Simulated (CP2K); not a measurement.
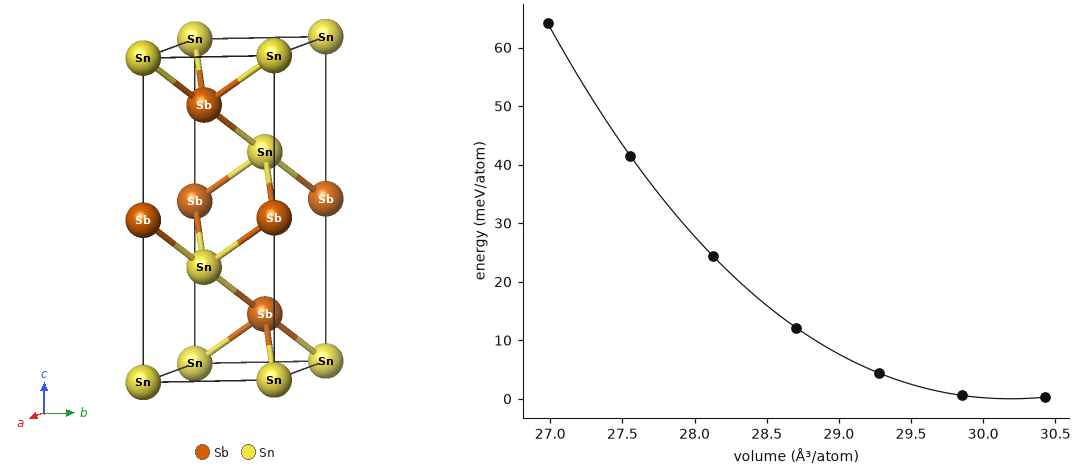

Plotted: energy against volume for SnSb, space group R-3m (No. 166). The conventional cell is drawn beside the plot.

The given structure:
```
Sb Sn
1.0
     4.35369    0.00000    0.00000
     2.22345    3.74311    0.00000
     2.22345    1.26539    3.52274
Sb Sn
1 1
Direct
  0.50000 0.50000 0.50000
  0.00000 0.00000 0.00000
```

Method: DFT in Gaussian orbitals with a plane-wave density, no spin polarisation; energies at scaled volumes of the given cell, shape and fractions fixed, counted from the fit's minimum, third-order Birch-Murnaghan fit (CP2K 2026.2). Level: PBE.

- k mesh: 8×8×8
- occupations: Fermi–Dirac
- smearing width: 0.05 eV
- potentials: GTH PBE with UZH TZVP basis
- density cutoff: 6123 eV
- program settings: ngrids 5, basis sets Sb TZVP-MOLOPT-PBE-GTH-q5, basis sets Sn TZVP-MOLOPT-PBE-GTH-q4, cutoff ry 450 Ry, rel cutoff ry 60 Ry

From this curve and the settings, what does the calculation give for the pressure at the same points?

The pressure falls from 7.18 GPa at volume 26.98 Å³/atom to −0.37 GPa at 30.43 Å³/atom, and changes sign near 30.20 Å³/atom.

```csv
volume (Å³/atom),pressure (GPa)
26.98,7.18
27.56,5.53
28.13,4.06
28.70,2.76
29.28,1.60
29.85,0.56
30.43,-0.37
```

Note: shape and atomic fractions are frozen while scaling, which makes layered, chain and framework solids too stiff.

Cost: the PBE equation of state behind this (2 atoms in its input) took 2.7 min on one thread of Arm Neoverse V1. The host was shared with other jobs.
